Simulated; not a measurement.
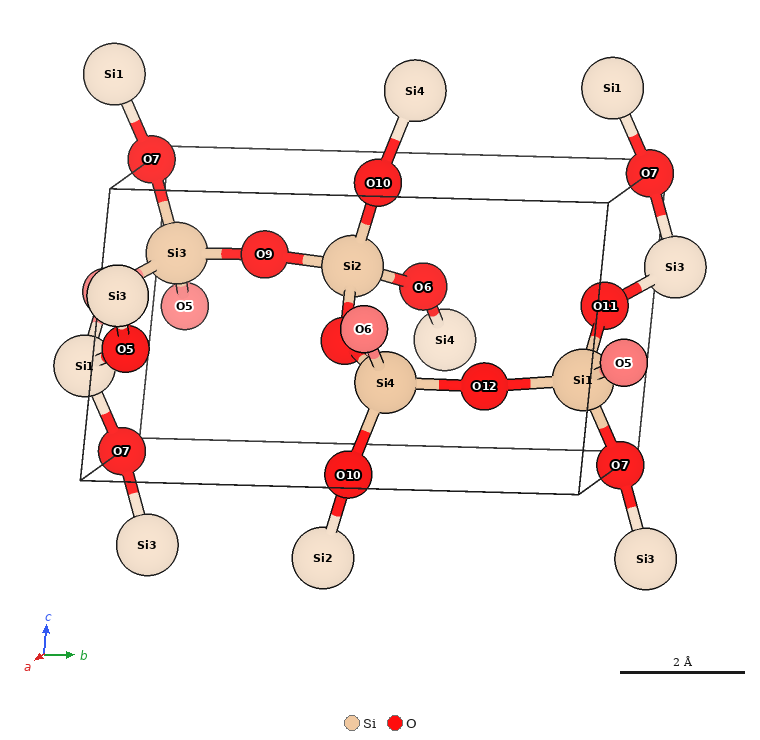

Fig. 1: The input geometry (ball-and-stick view of the cell of the calculation, seen slightly off an axis; neighbours outside the cell are drawn fainter; atoms are numbered from 1 in the order of the input). An atom can appear more than once, as a periodic image. Near neighbours in the periodic cell (some may lie outside the picture): Si has 4 O at 1.60 to 1.61 Å; O has 2 Si at 1.60 to 1.61 Å.

## Run report: SiO2, band-structure calculation (part 1 of 2)

- system: SiO2 (12 atoms in the cell)
- method: DFT, HSE06, plane waves, PAW, no spin polarisation (unnamed code)

The structure derives from a Materials Project entry. The geometry comes from this level: r2SCAN. Figures and captions count atoms from 1; the log counts them from 0 in places.

Output:
```
Warning: output.stress: scf.convergence.dr2_threshold = 1e-7 eV (the SCF's general default) is looser than the 1.2e-9 eV advised for a printed stress (1e-10 eV for each atom of the cell: 12). What an SCF threshold leaves in a stress goes as its square root, and in the free energy as the threshold itself, and one threshold admits the most on a small cell: of the crystals measured, under no hybrid functional and no lock of the moments, on runs that ended without the residual-converged pass, on stresses that held no estimate of that error, the worst erred by over 100 MPa in a component at 1e-7 eV an atom and by under 5 at 1e-10. Set scf.convergence.dr2_threshold to 1.2e-9 eV or tighter. The threshold is an SCF's pass mark: one that does not reach it within its budget of iterations ends unconverged, or closes short of it on a stop that the run arms, and scf.convergence.dr2_threshold's page says what that costs each kind of run
Warning: output.stress: scf.exx.energy_threshold = 1e-6 eV is looser than the 1.2e-7 eV advised for a stress under a hybrid functional (1e-8 eV for each atom of the cell: 12). Every SCF of the exchange loop can meet its threshold on dr2 while the loop round them stops early: no threshold on dr2 bounds what that leaves in the stress. Set scf.exx.energy_threshold to 1.2e-7 eV or tighter. The threshold is the loop's pass mark: a loop that does not reach it within its budget of cycles ends unconverged, and scf.exx.energy_threshold's page has the law
scf.n_extra_bands = 7 over 32 filled bands (N_el = 64.0): the run solves 39 bands
Engine: dft, x86_64-unknown-linux-gnu
Pseudopotentials: kind: paw
Pseudopotential: Si, paw, valence charge 4, recommended cutoff 420 eV (normal), Si.paw
Pseudopotential: O, paw, valence charge 6, recommended cutoff 420 eV (normal), O.paw
Functional definition: HSE06
  parameter a = 0.25
  parameter omega = 0.11/bohr
  exchange = pbe_x - a*pbe_x_sr(omega) + a*exact_x_sr(omega)
  correlation = pbe_c
davidson cushion auto → on  (no smearing: the cushion is to keep the highest requested band from converging to the state above it; pin scf.eigensolver.cushion to override)
Crystal: 12 atoms, lattice volume = 178.253 Å³
Basis set: ecut = 420 eV, 3485 PW (Γ), exchange–correlation on 72×120×72 points (8 copies of the dense FFT grid, shifted against one another)
Bands: 39, of which v1, the nominal top of the filled ones, is band 32 counted from 1 (31 counted from 0)
Symmetry: 2 space group operations
Space group: P21 (ITA 4), of the structure as read, at distance tolerance 5.6e-5 Å
k-points: 20 of 32
Non-local potential: Si, projectors of the file, l = 0: 2, l = 1: 2, l = 2: 2
Non-local potential: O, projectors of the file, l = 0: 2, l = 1: 2, l = 2: 1
PAW form: soft (Blöchl's): semilocal exchange-correlation on the pseudo side does not see the compensation charge
PAW frozen core: Si, regenerated for the run's functional, and the local potential with it (the file was generated under x = pbe(κ = 0.804, μ = 0.2195149727645171), c = pbe(β = 0.06672455060314922))
PAW frozen core: O, regenerated for the run's functional, and the local potential with it (the file was generated under x = pbe(κ = 0.804, μ = 0.2195149727645171), c = pbe(β = 0.06672455060314922))
PAW one-centre angular grid: Si, 110 points (default); XC on 64 Gauss nodes
PAW one-centre angular grid: O, 110 points (default); XC on 96 Gauss nodes
Initial density: superposition of atomic densities (neutral atoms: chi_scale 0, normalization atom), corrected by the library's trained network
Initial wavefunctions: pseudopotential atomic-orbital guess
Functional: x = pbe(κ = 0.804, μ = 0.2195149727645171), c = pbe(β = 0.06672455060314922), warm-up for x = pbe(κ = 0.804, μ = 0.2195149727645171) + 0.25 (exact − pbe) at short range (hse, ω = 0.20786987370883472 Å⁻¹), c = pbe(β = 0.06672455060314922); HSE06 as pw.x's `hse` composes it (authors' and Libxc's form: `xc: wpbeh`)
SCF iter   1: F=—  HF=-7096.288472 eV  |F-HF|=—  |Δ(HF+E_count)|=         —  Δρ=1.07e-3  dr2=1.65e-3  ethr=1.77e-3  ⟨swp⟩=2.0  Hψ=6053  notcnv=0
preconditioner: auto → none  [insulator: Δε(μ)=5.712 eV  Ē_g=15.954 eV  n_scr=36 (ndim 8)  ℏωp=22.2 eV  f_vac=0.248]
SCF iter   2: F=-7096.291019 eV  HF=-7096.290521 eV  |F-HF|=4.98e-4  |Δ(HF+E_count)|=   2.05e-3  Δρ=7.27e-4  dr2=4.61e-4  ethr=2.57e-6  ⟨swp⟩=5.2  Hψ=2687  notcnv=0
SCF 1 stopped early in 2 iterations: F = -7096.291019 eV  dr2 = 4.61e-4
  greatest PAW one-centre occupation: 0.862 electrons in one spin orbital (limit 2), on the O atom at site 5 (counted from 0), in its partial waves of l = 0
Initial density: handed on by an earlier stage of this run
Initial wavefunctions: those handed on with the density
Functional: x = pbe(κ = 0.804, μ = 0.2195149727645171) + 0.25 (exact − pbe) at short range (hse, ω = 0.20786987370883472 Å⁻¹), c = pbe(β = 0.06672455060314922); HSE06 as pw.x's `hse` composes it (authors' and Libxc's form: `xc: wpbeh`)
Exchange kernel: α = 0.2500, screened, ω = 0.2079 Å⁻¹, Wigner–Seitz truncation, v(0) = 1042.0779 eV·Å³, q-mesh 4×2×4, nearest image of the exchange supercell L = 16.40 Å, pair-density grid 24×40×24, without the augmentation charges, whose exchange is taken in its separable form by FFT convolution over the k-point mesh (sized by the pseudopotential files, 30×60×30 at the most), smooth part of the exact exchange by density-matrix convolution in up to 3.67 GiB of GPU memory as planned if the GPU has room (build and FFT work areas not counted)
Frozen-core exchange: fock
SCF iter   1: F=—  HF=-7097.743644 eV  |F-HF|=—  |Δ(HF+E_count)|=         —  Δρ=6.28e-3  dr2=5.21e-2  ethr=7.21e-6  ⟨swp⟩=8.4  Hψ=4220  notcnv=0
preconditioner: auto → none  [insulator: Δε(μ)=7.514 eV  Ē_g=18.391 eV  n_scr=36 (ndim 8)  ℏωp=22.2 eV  f_vac=0.247]
SCF iter   2: F=—  HF=-7097.726664 eV  |F-HF|=—  |Δ(HF+E_count)|=   1.70e-2  Δρ=3.46e-3  dr2=8.58e-3  ethr=7.21e-6  ⟨swp⟩=4.0  Hψ=2734  notcnv=0
SCF iter   3: F=—  HF=-7097.745386 eV  |F-HF|=—  |Δ(HF+E_count)|=   1.87e-2  Δρ=1.45e-3  dr2=3.70e-3  ethr=7.21e-6  ⟨swp⟩=4.2  Hψ=2443  notcnv=0
iter 4 solved again at ethr=2.12e-8 eV; its pass at ethr=5.67e-6 eV (dr2=1.36e-5 eV) is discarded
SCF iter   4: F=—  HF=-7097.744161 eV  |F-HF|=—  |Δ(HF+E_count)|=   1.22e-3  Δρ=1.24e-4  dr2=4.08e-5  ethr=2.12e-8  ⟨swp⟩=5.2  Hψ=4963  notcnv=0
SCF iter   5: F=—  HF=-7097.744443 eV  |F-HF|=—  |Δ(HF+E_count)|=   2.82e-4  Δρ=1.88e-4  dr2=5.29e-5  ethr=2.12e-8  ⟨swp⟩=6.0  Hψ=3252  notcnv=0  defer=2
SCF iter   6: F=-7097.744426 eV  HF=-7097.744427 eV  |F-HF|=1.50e-6  |Δ(HF+E_count)|=   1.62e-5  Δρ=3.31e-5  dr2=2.35e-6  ethr=2.12e-8  ⟨swp⟩=4.0  Hψ=3000  notcnv=0
SCF 2 stopped early in 6 iterations: F = -7097.744426 eV  dr2 = 2.35e-6
  Residual-converged pass: ⟨swp⟩=4.0  Hψ=2289  notcnv=0  max |occ|·‖R‖ = 6.6e-6 eV (tolerance 6.7e-6 eV)  dr2=2.36e-6  dr2_onsite=5.02e-8  max |Δocc| = 0.0e0
  greatest PAW one-centre occupation: 0.866 electrons in one spin orbital (limit 2), on the O atom at site 5 (counted from 0), in its partial waves of l = 0
hybrid outer 1: dexx = +2.312e-2 eV, tail = 3.64e-5 eV
Exchange kernel: α = 0.2500, screened, ω = 0.2079 Å⁻¹, Wigner–Seitz truncation, v(0) = 1042.0779 eV·Å³, q-mesh 4×2×4, nearest image of the exchange supercell L = 16.40 Å, pair-density grid 24×40×24, without the augmentation charges, whose exchange is taken in its separable form by FFT convolution over the k-point mesh (sized by the pseudopotential files, 30×60×30 at the most), smooth part of the exact exchange by density-matrix convolution in up to 3.67 GiB of GPU memory as planned if the GPU has room (build and FFT work areas not counted)
Frozen-core exchange: fock
SCF iter   1: F=—  HF=-7097.744540 eV  |F-HF|=—  |Δ(HF+E_count)|=         —  Δρ=3.83e-5  dr2=9.96e-7  ethr=2.84e-7  ⟨swp⟩=4.9  Hψ=1935  notcnv=0
preconditioner: auto → none  [insulator: Δε(μ)=7.494 eV  Ē_g=18.366 eV  n_scr=36 (ndim 8)  ℏωp=22.2 eV  f_vac=0.255]
SCF iter   2: F=—  HF=-7097.744541 eV  |F-HF|=—  |Δ(HF+E_count)|=   9.27e-7  Δρ=2.00e-5  dr2=6.15e-7  ethr=1.26e-9  ⟨swp⟩=5.2  Hψ=3225  notcnv=0
SCF iter   3: F=—  HF=-7097.744541 eV  |F-HF|=—  |Δ(HF+E_count)|=   9.44e-8  Δρ=9.89e-6  dr2=1.46e-7  ethr=6.70e-10  ⟨swp⟩=2.0  Hψ=1720  notcnv=0
SCF iter   4: F=—  HF=-7097.744541 eV  |F-HF|=—  |Δ(HF+E_count)|=   4.10e-7  Δρ=6.84e-6  dr2=5.67e-8  ethr=1.60e-10  ⟨swp⟩=6.3  Hψ=2620  notcnv=0  defer=72
SCF iter   5: F=-7097.744541 eV  HF=-7097.744541 eV  |F-HF|=3.68e-10  |Δ(HF+E_count)|=   1.77e-8  Δρ=8.39e-7  dr2=7.66e-10  ethr=8.62e-11  ⟨swp⟩=3.6  Hψ=2191  notcnv=0
SCF 3 converged in 5 iterations: F = -7097.744541 eV  dr2 = 7.66e-10
  Residual-converged pass: ⟨swp⟩=3.4  Hψ=2231  notcnv=0  max |occ|·‖R‖ = 1.0e-6 eV (tolerance 1.1e-6 eV)  dr2=7.05e-10  dr2_onsite=8.21e-11  max |Δocc| = 0.0e0
```

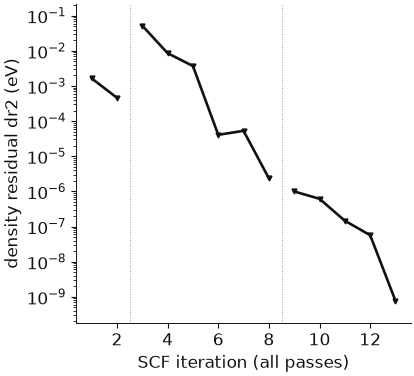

Fig. 2: Convergence of the self-consistent field: density residual dr2 against the SCF iteration. The run starts with a semilocal functional; after that each stretch between dotted lines is one SCF of the hybrid functional between two exact rebuilds of the exchange operator by the outer loop. Early passes are stopped at a loose threshold. The passes take 2, 6 and 5 iterations.

```
hybrid outer 2: dexx = +4.620e-7 eV, tail = 8.40e-9 eV, Δε = 1.00e-3 eV (about 1.81e-5 eV left of the loop's levels), ΔF = 4.08e-3 eV/Å (tail 3.30e-4)
NSCF: frozen V_eff on 10 k-points
hybrid SCF converged: 2 outer / 11 inner (+2 warm-up), last move |dexx| = 4.62e-7 eV, tail = 8.40e-9 eV
Stability not checked: this state was not tested for a lower state beside it, because the functional holds exact exchange (a hybrid, or Hartree-Fock), whose exchange loop this test does not read (fock_operator; see scf.lower_state_search)
Free energy (F): -7097.744541 eV
Frozen-core exchange: fock
Harris-Foulkes:  -7097.744541 eV  (|F-HF|=3.68e-10)
Internal energy: -7097.744541 eV  (E = F + TS)
E sigma→0 (E₀):  -7097.744541 eV
Fermi energy:    -0.274894 eV
--- Per-component energies (eV) ---
  E_band       = -488.848520
  E_kinetic    = 1620.480804
  E_local      = -4676.309095  (includes V_loc(G=0)·N_el)
  E_nonlocal   = 469.962993
  E_hartree    = 1737.837960
  E_xc         = -657.281952
  E_vxc        = -757.029057  (∫ρ·V_xc dr)
  E_exx        = -184.512970  (= α·E_x^exact, valence–valence)
  E_paw        = -3303.380488  (= ΣΔE_a)
  E_vpaw       = -252.622803  (= ΣTr[D̂ρ^β])
  E_aug_tail   = 0.020732  (compensation charges beyond the density's cutoff)
  E_ewald      = -2104.112776
  E_core_change = -0.449744  (= ΣΔE_core)
  E_smearing   = -0.000000  (= −TS)
  E_closure    = -0.000004  (closes the sum)
  Σ components = -7097.744541   (vs F -7097.744541, Δ=0.00e0)
--- Forces (eV/Å), atoms counted from 1 ---
  atom   1  Si     0.00655256    -0.00607532     0.00562648
  atom   2  Si    -0.00655256    -0.00607532    -0.00562648
  atom   3  Si     0.00650156     0.00606961    -0.00573707
  atom   4  Si    -0.00650156     0.00606961     0.00573707
  atom   5  O      0.00457080    -0.04927050     0.03776480
  atom   6  O     -0.00457080    -0.04927050    -0.03776480
  atom   7  O      0.05970373     0.00004722    -0.00022967
  atom   8  O     -0.00421152     0.04925056     0.03776432
  atom   9  O     -0.00003915    -0.00000524    -0.01042567
  atom  10  O     -0.05970373     0.00004722     0.00022967
  atom  11  O      0.00421152     0.04925056    -0.03776432
  atom  12  O      0.00003915    -0.00000524     0.01042567
  max |Σ_I F_I| component: 3.27e-5 eV/Å
--- Stress (GPa, compression-positive) ---
       -0.015927       0.000000       0.000061
        0.000000      -0.053281      -0.000000
        0.000062      -0.000000      -0.002120
  P = ⅓ Tr σ = -0.0238 GPa (-0.238 kbar)
--- Band table (eV; the first three rows and the last of 20) ---
```

The HSE06 single point behind this (12 atoms in its input) took 47 s on one NVIDIA H100 GPU, with 2 threads of AMD EPYC 7R13 (Zen 3). The host was shared, and the unnamed code was a development build.
